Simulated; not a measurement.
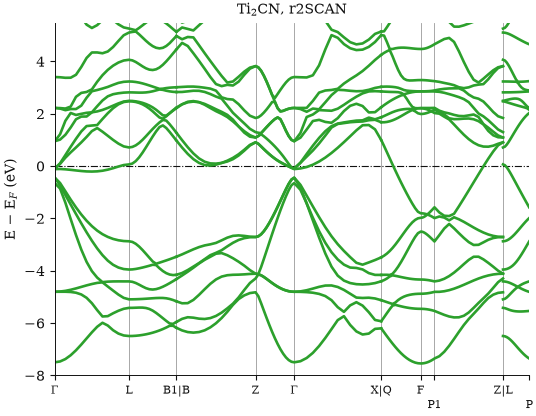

Band structure. Energies are counted from the Fermi level.

> Which Bravais lattice do the labels of the path belong to?

A rhombohedral lattice: the path Γ–L–B1|B–Z–Γ–X|Q–F–P1–Z|L–P runs through the special points of its Brillouin zone.

The material is Ti₂CN, space group R-3m (No. 166), 4 atoms in the primitive cell; a = 3.027 Å, c = 14.867 Å (hexagonal axes).

Method: r2SCAN, built-in PAW, no spin polarisation, no spin-orbit coupling, 10×10×10 k mesh, 500 eV cutoff, Fermi-Dirac smearing of 0.05 eV.

> Is there a gap at the Fermi level?

A metal: bands cross the Fermi level along this path.

> Which levels at P lie nearest to the Fermi level?

At P the nearest levels lie 1.57 eV below and 2.03 eV above the Fermi level.

The PAW data sets were made with another functional. The cell comes from a database of computed structures, and whether it is the stable form of this composition wasn't checked. In reduced coordinates of the cell that was run, L is (0.5, 0, 0), B1 is (0.5, 0.187, −0.187), B is (0.813, 0.5, 0.187), Z is (0.5, 0.5, 0.5), X is (0.344, 0, −0.344), Q is (0.656, 0.344, 0), F is (0.5, 0.5, 0), P1 is (0.656, 0.656, 0.187) and P is (0.813, 0.344, 0.344).

Timing: the r2SCAN band structure behind this (4 atoms in its input) needed 11 s of wall time on 2 threads of Arm Neoverse V1, with a peak memory of 0.51 GiB. Command: `dft run input.yaml --threads 2 --pin off --max-ram 5632MiB --backend cpu --events-out ev --progress --plain --runs-dir out`. The host was shared with other jobs. The program was a development build.
